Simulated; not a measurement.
A periodic structure is given below.

```yaml
crystal:
  lattice:
    - [2.73697, 0.00000, 0.00000]
    - [0.00000, 2.73697, 0.00000]
    - [0.00000, 0.00000, 24.67664]
  atoms:
    - { symbol: Ir, position: [0.50000, 0.50000, 0.30732] }
    - { symbol: Ir, position: [0.00000, 0.00000, 0.38157] }
    - { symbol: Ir, position: [0.50000, 0.50000, 0.46052] }
    - { symbol: Ir, position: [0.00000, 0.00000, 0.53948] }
    - { symbol: Ir, position: [0.50000, 0.50000, 0.61843] }
    - { symbol: Ir, position: [0.00000, 0.00000, 0.69268] }
```

### What crystal do these data define?

The element is iridium. The cell holds six atoms. Ir takes three kinds of site: two a cell with eight Ir at 2.67 to 2.74 Å; two a cell with twelve Ir in a cuboctahedral arrangement at 2.67 to 2.75 Å; two a cell with twelve Ir in a cuboctahedral arrangement at 2.74 to 2.75 Å. The contacts within bonding distance build Ir layers parallel to (001).

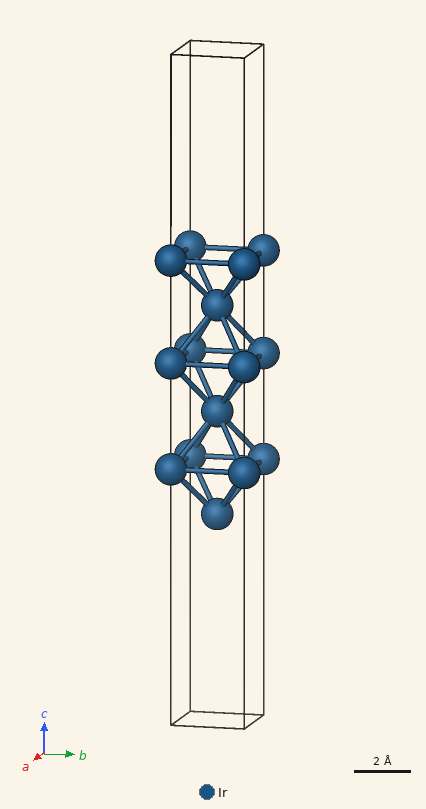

Crystal structure, ball-and-stick style, seen slightly off an axis. The parallelepiped is the simulation cell.

The structure was taken from a structure based on an entry of the Crystallography Open Database, from which, or from its relaxed cell, a slab was cut. The atoms were relaxed in a fixed cell with the program, DFT PBE, scalar-relativistic, plane waves, PAW.

Cost: the PBE relaxation behind this (6 atoms in its input) needed 2.2 min on one thread of Arm Neoverse V2, with a peak memory of 0.52 GiB. The command was `dft run input.yaml --threads 1 --pin off --max-ram 2560MiB --backend cpu --events-out ev --progress --plain --runs-dir out`. The host was shared, so the time is rough. The program was a development build.
